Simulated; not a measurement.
The input:

```
crystal:
  lattice:
    - [3.9797267061, 0.0, 0.0]
    - [0.0, 3.9797267061, 0.0]
    - [0.0, 0.0, 3.9797267061]
  atoms:
    - { symbol: Ti, position: [0.0, 0.0, 0.0] }
    - { symbol: Al, position: [0.5, 0.5, 0.0] }
    - { symbol: Al, position: [0.5, 0.0, 0.5] }
    - { symbol: Al, position: [0.0, 0.5, 0.5] }
basis:
  ecutwfc: 420
kpoints:
  mp_grid: { grid: [10, 10, 10] }
  band_path:
    path:
      - [[0.0, 0.0, 0.0], [0.0, 0.5, 0.0], [0.5, 0.5, 0.0], [0.0, 0.0, 0.0], [0.5, 0.5, 0.5], [0.0, 0.5, 0.0]]
      - [[0.5, 0.5, 0.5], [0.5, 0.5, 0.0]]
    npoints: 14
hamiltonian:
  xc: pbe
scf:
  occupations: { method: gaussian, width: 0.1 }
  n_extra_bands: 10
output:
  forces: true
  stress: true
  eigenvalues: true
  populations: true
  dos: { projected: true, de: 0.02, nscf_kmesh: { grid: [15, 15, 15] } }
  bader: true
  write_density: true
  write_potential: true
  elf: true
  volumetric_format: npy
```

Run as:
```bash
dft run input.yaml --threads 1 --pin off --max-ram 2560MiB --backend cpu --events-out ev --progress --plain --runs-dir out
```

What will the band structure look like? The path is Γ–X–M–Γ–R–X|R–M.

A metal: 3 bands cross the Fermi level along this path. Bands cross the Fermi level on every line of the path. At M the nearest levels lie 1.27 eV below and 0.59 eV above the Fermi level.

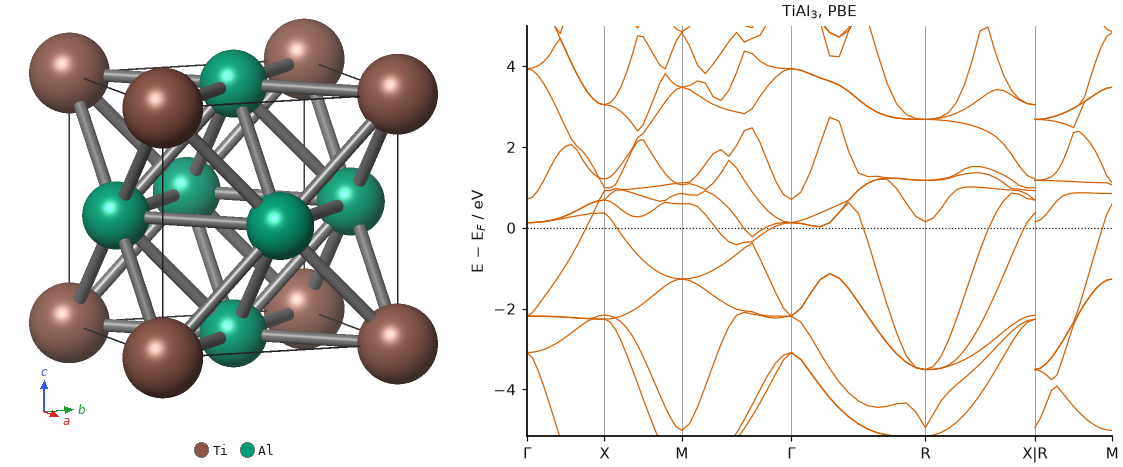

Band structure, beside the structure. Energies are counted from the Fermi level.

The PBE single point behind this (4 atoms in its input) took 21 s on one thread of Arm Neoverse V2. The host was shared, so the time is rough. The program was a development build.
